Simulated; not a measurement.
Run report: Ta₂Si, geometry relaxation (part 2 of 2)

Continued. System: Ta₂Si (I4/mcm, 6 atoms in the cell). Method: DFT, LDA, paw_fr, spin-orbit coupling; cutoff 420 eV, 10×10×10 k-mesh, Fermi–Dirac smearing of 0.15 eV. The structure derives from a Materials Project entry. The run did not end well.

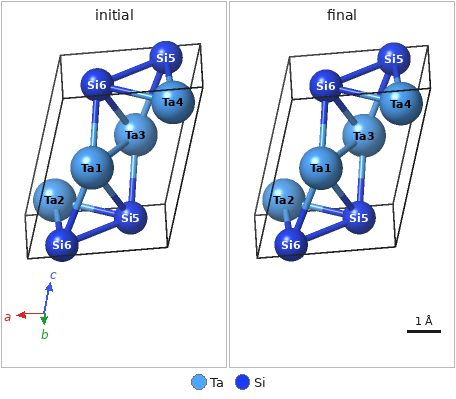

Figure 1. Before (left) and after (right) the relaxation, at one scale (ball-and-stick view of the cell of the calculation, seen at an oblique angle). The run was cut off at its time limit before the relaxation converged, so the last structure is only a point on the way. The energy rises by 11.7 meV per atom in 3 geometry steps. Largest force component: 0.00084 eV/Å at the start, 0.0061 eV/Å at the end. Pressure: −0.17 GPa at the start and 8.03 GPa at the end. The line search rejected the trial step at point 1 (counted from 0) and went back. The atoms keep their places relative to the cell (all moves are under 0.005 Å). The drawn cell changes as follows: a = b = c 4.984 → 4.930 Å (−1.1 %); the volume changes by −3.2 %. Among the contacts that change: Ta1–Ta3 2.799 → 2.763 Å, Si5–Si6 2.505 → 2.477 Å, Ta1–Si5 2.604 → 2.577 Å. The space group stays I4/mcm (No. 140). (Atoms are counted from 1 in the order of the input.)

```
Step cancelled. What follows is not a result of the run: it is the report of the last solve that finished, which converged after 3 SCF iterations.
Magnetization: |M| = 0.0000 μB,  M = (+0.0000, +0.0000, +0.0000) μB
Absolute magnetization: 0.0000 μB (∫|m|)
  site 0: m = (+0.0000, +0.0000, +0.0000) μB, |m| = 0.0000 μB  (R = 1.06 Å)
  site 1: m = (+0.0000, +0.0000, +0.0000) μB, |m| = 0.0000 μB  (R = 1.06 Å)
  site 2: m = (+0.0000, +0.0000, +0.0000) μB, |m| = 0.0000 μB  (R = 1.06 Å)
  site 3: m = (+0.0000, +0.0000, +0.0000) μB, |m| = 0.0000 μB  (R = 1.06 Å)
  site 4: m = (+0.0000, +0.0000, +0.0000) μB, |m| = 0.0000 μB  (R = 1.02 Å)
  site 5: m = (+0.0000, +0.0000, +0.0000) μB, |m| = 0.0000 μB  (R = 1.02 Å)
Free energy (F): -40038.094879 eV
Harris-Foulkes:  -40038.094879 eV  (|F-HF|=1.22e-7)
Internal energy: -40037.863254 eV  (E = F + TS)
E sigma→0 (E₀):  -40037.979066 eV
Entropy (-TS):   -0.231625 eV (-38.604 meV/atom)
Fermi energy:    18.544423 eV
--- Per-component energies (eV) ---
  E_band       = -364.781206
  E_kinetic    = 1567.872515
  E_local      = -2366.583634  (includes V_loc(G=0)·N_el)
  E_nonlocal   = 124.537655
  E_hartree    = 856.224727
  E_xc         = -986.132921
  E_vxc        = -923.054534  (∫ρ·V_xc dr)
  E_paw        = -33644.799549  (= ΣΔE_a)
  E_vpaw       = -479.998880  (= ΣTr[D̂ρ^β])
  E_aug_tail   = 0.000433  (compensation charges beyond the density's cutoff)
  E_ewald      = -5590.227285
  E_core_change = 1.244805  (= ΣΔE_core)
  E_smearing   = -0.231625  (= −TS)
  E_closure    = 0.000000  (closes the sum)
  Σ components = -40038.094879   (vs F -40038.094879, Δ=0.00e0)
--- Forces (eV/Å), atoms counted from 1 ---
  atom   1  Ta    -0.00608957     0.00608957     0.00000000
  atom   2  Ta    -0.00608957    -0.00608957    -0.00000000
  atom   3  Ta     0.00608957    -0.00608957    -0.00000000
  atom   4  Ta     0.00608957     0.00608957    -0.00000000
  atom   5  Si    -0.00000000    -0.00000000     0.00000000
  atom   6  Si     0.00000000     0.00000000    -0.00000000
  max |Σ_I F_I| component: 2.43e-17 eV/Å
--- Stress (GPa, compression-positive) ---
        8.039829      -0.000000      -0.000000
       -0.000000       8.039829       0.000000
       -0.000000       0.000000       7.838501
  P = ⅓ Tr σ = 7.9727 GPa (79.727 kbar)
--- Band table (eV; the first three rows and the last of 102) ---
  k-point 0: bands = ["-48.8350", "-48.8350", "-48.7804", "-48.7804", "-48.7240", "-48.7240", "-48.7240", "-48.7240", "-21.9030", "-21.9030", "-21.8991", "-21.8991", "-21.7943", "-21.7943", "-21.6018", "-21.6018", "-13.4018", "-13.4018", "-13.3313", "-13.3313", "-13.2650", "-13.2650", "-13.2451", "-13.2451", "-13.1610", "-13.1610", "-13.1505", "-13.1505", "-12.6245", "-12.6245", "-12.5469", "-12.5469", "6.2222", "6.2222", "10.8743", "10.8743", "13.4299", "13.4299", "13.7109", "13.7109", "14.0733", "14.0733", "14.2169", "14.2169", "15.5984", "15.5984", "15.8791", "15.8791", "16.0211", "16.0211", "16.0815", "16.0815", "16.1038", "16.1038", "16.5334", "16.5334", "18.7078", "18.7078", "18.7303", "18.7303", "19.5675", "19.5675", "19.8975", "19.8975", "20.1417", "20.1417", "20.1538", "20.1538", "20.3161", "20.3161", "20.4769", "20.4769", "22.6141", "22.6141"]
  k-point 1: bands = ["-48.8330", "-48.8330", "-48.7804", "-48.7804", "-48.7261", "-48.7261", "-48.7240", "-48.7240", "-21.9017", "-21.9017", "-21.8957", "-21.8957", "-21.7935", "-21.7935", "-21.6078", "-21.6078", "-13.3986", "-13.3986", "-13.3471", "-13.3471", "-13.2747", "-13.2747", "-13.2188", "-13.2188", "-13.1706", "-13.1706", "-13.1245", "-13.1245", "-12.6383", "-12.6383", "-12.5558", "-12.5558", "6.3148", "6.3148", "10.9361", "10.9361", "13.1505", "13.1505", "13.2805", "13.2805", "14.3597", "14.3597", "14.6324", "14.6324", "15.5435", "15.5435", "15.8112", "15.8112", "15.9054", "15.9054", "15.9599", "15.9599", "16.1567", "16.1567", "16.5628", "16.5628", "18.5189", "18.5189", "18.7433", "18.7433", "19.4281", "19.4281", "19.6133", "19.6133", "19.9081", "19.9081", "20.3561", "20.3561", "20.7068", "20.7068", "20.8950", "20.8950", "22.8862", "22.8862"]
  k-point 2: bands = ["-48.8277", "-48.8277", "-48.7799", "-48.7799", "-48.7320", "-48.7320", "-48.7240", "-48.7240", "-21.9011", "-21.9011", "-21.8828", "-21.8828", "-21.7914", "-21.7914", "-21.6247", "-21.6247", "-13.3901", "-13.3901", "-13.3656", "-13.3656", "-13.2900", "-13.2900", "-13.2045", "-13.2045", "-13.1397", "-13.1397", "-13.0874", "-13.0874", "-12.6828", "-12.6828", "-12.5736", "-12.5736", "6.5757", "6.5757", "11.1112", "11.1112", "12.5615", "12.5615", "12.8768", "12.8768", "14.6478", "14.6478", "14.8728", "14.8728", "15.5556", "15.5556", "15.7163", "15.7163", "15.7893", "15.7893", "15.9400", "15.9400", "16.2392", "16.2392", "16.3904", "16.3904", "18.3413", "18.3413", "18.8004", "18.8004", "19.1924", "19.1924", "19.2368", "19.2368", "19.5518", "19.5518", "20.7821", "20.7821", "21.2534", "21.2534", "21.6868", "21.6868", "23.0813", "23.0813"]
  k-point 101: bands = ["-48.7691", "-48.7691", "-48.7691", "-48.7691", "-48.7648", "-48.7648", "-48.7608", "-48.7608", "-21.8234", "-21.8234", "-21.8089", "-21.8089", "-21.7960", "-21.7960", "-21.7820", "-21.7820", "-13.4536", "-13.4536", "-13.3420", "-13.3420", "-13.2721", "-13.2721", "-13.1773", "-13.1773", "-13.0638", "-13.0638", "-12.8246", "-12.8246", "-12.8168", "-12.8168", "-12.7975", "-12.7975", "8.4837", "8.4837", "11.1146", "11.1146", "12.0027", "12.0027", "12.2327", "12.2327", "12.8347", "12.8347", "14.7153", "14.7153", "14.7689", "14.7689", "15.2449", "15.2449", "16.1744", "16.1744", "16.9553", "16.9553", "17.3180", "17.3180", "17.4253", "17.4253", "17.5073", "17.5073", "17.5467", "17.5467", "18.3465", "18.3465", "18.7370", "18.7370", "19.2733", "19.2733", "19.3155", "19.3155", "21.4579", "21.4579", "22.1980", "22.1980", "22.2366", "22.2366"]
End of that report.
Error: SIGTERM received: cancelled by the caller after 4 completed ionic steps
```

Trajectory as extended XYZ (Å, eV, eV/Å), 4 frames, from step=1 to step=4:
```
6
Lattice="-3.0467 3.0467 2.5053 3.0467 -3.0467 2.5053 3.0467 3.0467 -2.5053" Properties=species:S:1:pos:R:3:forces:R:3 step=1 energy=-40038.16529 pressure_GPa=-0.17
Ta    2.0570    0.9897    2.5053    0.0008  -0.0008   0.0000
Ta   -0.9897    2.0570    2.5053    0.0008   0.0008   0.0000
Ta    0.9897    2.0570    0.0000   -0.0008   0.0008   0.0000
Ta    4.0365    0.9897    0.0000   -0.0008  -0.0008   0.0000
Si    0.0000    0.0000    1.2526    0.0000   0.0000   0.0000
Si    0.0000    0.0000    3.7579    0.0000   0.0000   0.0000
6
Lattice="-2.9606 2.9606 2.4439 2.9606 -2.9606 2.4439 2.9606 2.9606 -2.4439" Properties=species:S:1:pos:R:3:forces:R:3 step=2 energy=-40037.64205 pressure_GPa=22.30 accepted=F
Ta    2.0252    0.9354    2.4439   -0.5359   0.5359   0.0000
Ta   -0.9354    2.0252    2.4439   -0.5359  -0.5359   0.0000
Ta    0.9354    2.0252    0.0000    0.5359  -0.5359   0.0000
Ta    3.8961    0.9354    0.0000    0.5359   0.5359   0.0000
Si    0.0000    0.0000    1.2220    0.0000   0.0000   0.0000
Si    0.0000    0.0000    3.6659    0.0000   0.0000   0.0000
6
Lattice="-3.0159 3.0159 2.4819 3.0159 -3.0159 2.4819 3.0159 3.0159 -2.4819" Properties=species:S:1:pos:R:3:forces:R:3 step=3 energy=-40038.10747 pressure_GPa=7.23
Ta    2.0387    0.9772    2.4819   -0.0147   0.0147   0.0000
Ta   -0.9772    2.0387    2.4819   -0.0147  -0.0147   0.0000
Ta    0.9772    2.0387    0.0000    0.0147  -0.0147   0.0000
Ta    3.9930    0.9772    0.0000    0.0147   0.0147   0.0000
Si    0.0000    0.0000    1.2409    0.0000   0.0000   0.0000
Si    0.0000    0.0000    3.7228    0.0000   0.0000   0.0000
6
Lattice="-3.0142 3.0142 2.4773 3.0142 -3.0142 2.4773 3.0142 3.0142 -2.4773" Properties=species:S:1:pos:R:3:forces:R:3 step=4 energy=-40038.09488 pressure_GPa=8.03
Ta    2.0374    0.9768    2.4773   -0.0061   0.0061   0.0000
Ta   -0.9768    2.0374    2.4773   -0.0061  -0.0061   0.0000
Ta    0.9768    2.0374    0.0000    0.0061  -0.0061   0.0000
Ta    3.9909    0.9768    0.0000    0.0061   0.0061   0.0000
Si    0.0000    0.0000    1.2386    0.0000   0.0000   0.0000
Si    0.0000    0.0000    3.7159    0.0000   0.0000   0.0000
```

This output came from the following input.

The input:
```yaml
crystal:
  lattice:
    - [-3.0467380325, 3.0467380325, 2.5052582537]
    - [3.0467380325, -3.0467380325, 2.5052582537]
    - [3.0467380325, 3.0467380325, -2.5052582537]
  atoms:
    - { symbol: Ta, position: [0.6624259646, 0.8375740354, 0.5] }
    - { symbol: Ta, position: [0.8375740354, 0.3375740354, 0.1751480709] }
    - { symbol: Ta, position: [0.3375740354, 0.1624259646, 0.5] }
    - { symbol: Ta, position: [0.1624259646, 0.6624259646, 0.8248519291] }
    - { symbol: Si, position: [0.25, 0.25, 0.0] }
    - { symbol: Si, position: [0.75, 0.75, 0.0] }
basis:
  ecutwfc: 420
kpoints:
  mp_grid: { grid: [10, 10, 10] }
hamiltonian:
  xc: lda
  pseudopotentials: { kind: paw_fr }
scf:
  occupations: { method: fermi_dirac, width: 0.15 }
output:
  forces: true
  eigenvalues: true
  stress: true
relax:
  adjacent_minimum: "off"
  f_tol: 0.001
  max_steps: 60
  cell: { stress_tol: 0.02, p_target: 8.0 }
magnetization:
  noncollinear: true
  spin_orbit: true
```

Launch command:
```bash
dft run input.yaml --threads 2 --pin off --max-ram 7168MiB --backend cpu --events-out ev --progress --plain --runs-dir out
```

What the run reported:

```json
{"quantity": "outcome", "value": "stopped at the time limit"}
{"quantity": "space group (tolerance 0.01 Å)", "value": "I4/mcm (140)"}
{"quantity": "final cell", "value": "a = 4.930 Å, b = 4.930 Å, c = 4.930 Å, α = 104.62°, β = 104.62°, γ = 119.67°"}
{"quantity": "hardware", "value": "2 threads of AMD EPYC (Zen 3), 32 GiB of memory available, shared host"}
{"quantity": "wall time", "value": "5.3 min (CPU time 10 min)"}
{"quantity": "peak memory", "value": "1.3 GiB"}
```

What went wrong:

Settings noted for this run: hamiltonian.pseudopotentials set to {"kind": "paw_fr"}; magnetization set to {"noncollinear": true, "spin_orbit": true}. The run was cut off by its time limit, so the output is incomplete. Results are sensitive to the k-point mesh.
